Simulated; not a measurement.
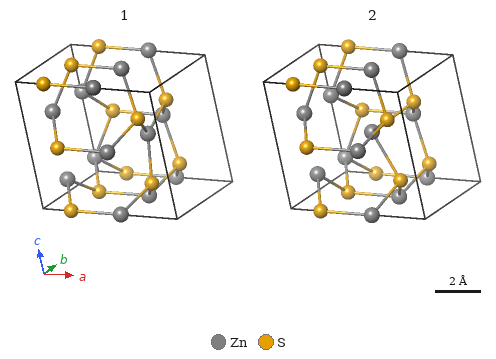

Two geometries of a defect cell of composition Zn$_{8}$S$_{7}$ (cell charge +1), drawn at one scale. One is the start of a relaxation, the other its converged end. A ball-and-stick model of the cell of the calculation (origin shifted), seen slightly off an axis.

All numbers below come from an electronic-structure code, DFT PBE, scalar-relativistic, plane waves, PAW. Set-up: plane-wave cutoff 420 eV; k-point mesh 4 × 3 × 3; occupations gaussian; smearing width 0.01 eV; mesh shifted by (0.5, 0, 0); collinear spin; atoms relaxed in a fixed cell; force threshold 0.025 eV/Å; at most 45 steps.

### Which geometry has the lower energy?

Structure 1 is the relaxed one. Case: S vacancy (site b), charge +1, atoms relaxed at the host's cell. A Zn atom moves most: 1.12 Å along +a. By element the largest moves are Zn 1.12 Å, S 0.14 Å. The cell doesn't change. Near-neighbour distances that change, for instance: S–Zn 2.512 → 2.271 Å, S–Zn 2.398 → 2.319 Å, S–Zn 2.403 → 2.334 Å, S–Zn 2.367 → 2.318 Å. Among the angles between lasting bonds that change: S–Zn–S 94.1° → 119.3°, Zn–S–Zn 122.4° → 97.4°, Zn–S–Zn 113.1° → 101.1°. After 7 geometry steps the energy has fallen by 0.965 eV per cell of the calculation. Largest force component: 1.4 eV/Å at the start, 0.013 eV/Å at the end.

Limits of the set-up: the periodic images lie only 6.3 Å apart, so the values are limited by the cell's size; the cell is charged, on a uniform background, and energies carry no finite-size correction.

The PBE relaxation behind this (15 atoms in its input) took 2.1 min on 4 threads of Intel Xeon at 2.7 GHz, with a peak memory of 1.1 GiB. The command was `dft run input.yaml --threads 4 --pin off --max-ram 10240MiB --backend cpu --events-out ev --progress --plain --runs-dir out`. The machine was shared with other jobs. The program was a development build.
